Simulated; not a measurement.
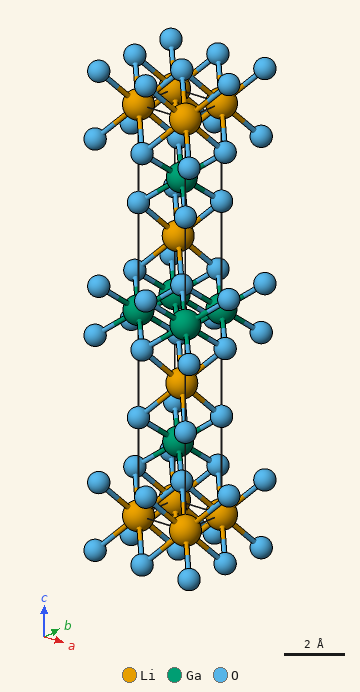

Reference structure: a symmetric starting cell of LiGaO2 (made from another compound by putting Ga in place of Al). Style: ball-and-stick. Shown: the conventional cell (3 times the calculation's cell), slightly off an axis. Lengths and directions refer to the drawn axes.

Computed with DFT PBE, scalar-relativistic, plane waves, PAW. (plane-wave cutoff 420 eV; k-point mesh 9 × 9 × 9; occupations gaussian; smearing width 0.02 eV; no spin polarisation)

The variant: All lengths are scaled by −1.6 % (volume −4.8 %), the atoms keeping their fractional coordinates. No relaxation follows. The starting cell wasn't computed here and needn't be at equilibrium, so pressure and forces aren't due to the change alone.

The input:
```yaml
crystal:
  lattice:
    - [1.3760006104, 0.7944343228, 4.6362100691]
    - [-1.3760006104, 0.7944343228, 4.6362100691]
    - [0.0, -1.5888686456, 4.6362100691]
  atoms:
    - { symbol: Li, position: [0.0, 0.0, 0.0] }
    - { symbol: Ga, position: [0.5, 0.5, 0.5] }
    - { symbol: O, position: [0.23860672, 0.23860672, 0.23860672] }
    - { symbol: O, position: [0.76139328, 0.76139328, 0.76139328] }
basis:
  ecutwfc: 420
kpoints:
  mp_grid: { grid: [9, 9, 9] }
hamiltonian:
  xc: pbe
scf:
  occupations: { method: gaussian, width: 0.02 }
output:
  forces: true
  stress: true
  eigenvalues: true
  populations: true
  write_density: true
  write_potential: true
  elf: true
  volumetric_format: npy
```

Run as
```bash
dft run input.yaml --threads 1 --pin off --max-ram 1331MiB --backend cpu --events-out ev --progress --plain --runs-dir out
```

Predict the response.

Near-neighbour distances before and after: Li–O 2.098 → 2.064 Å, Ga–O 1.909 → 1.878 Å. The space group stays R-3m (No. 166). The pressure is 53.0 GPa (not all of it need come from the change, since the unchanged cell can be under pressure at this level too). The principal stresses (compression positive) are 44.0 GPa along c and 57.5 GPa across it. The largest forces, 3.3 eV/Å, act on O3 and O4; on O3 it points along +c.

The changed structure in the same view:

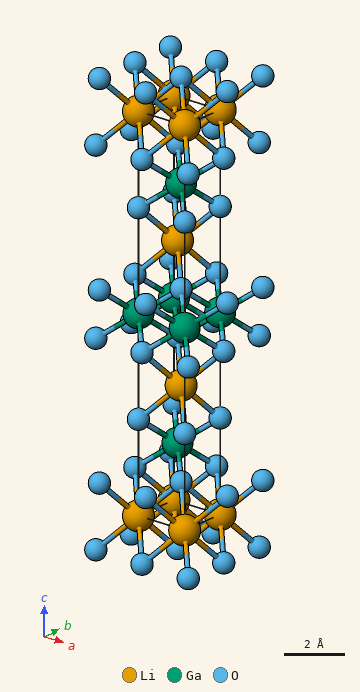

Time and hardware: the PBE single point behind this (4 atoms in its input) took 7.5 s (wall time) on one thread (processor not recorded). The program was a development build.
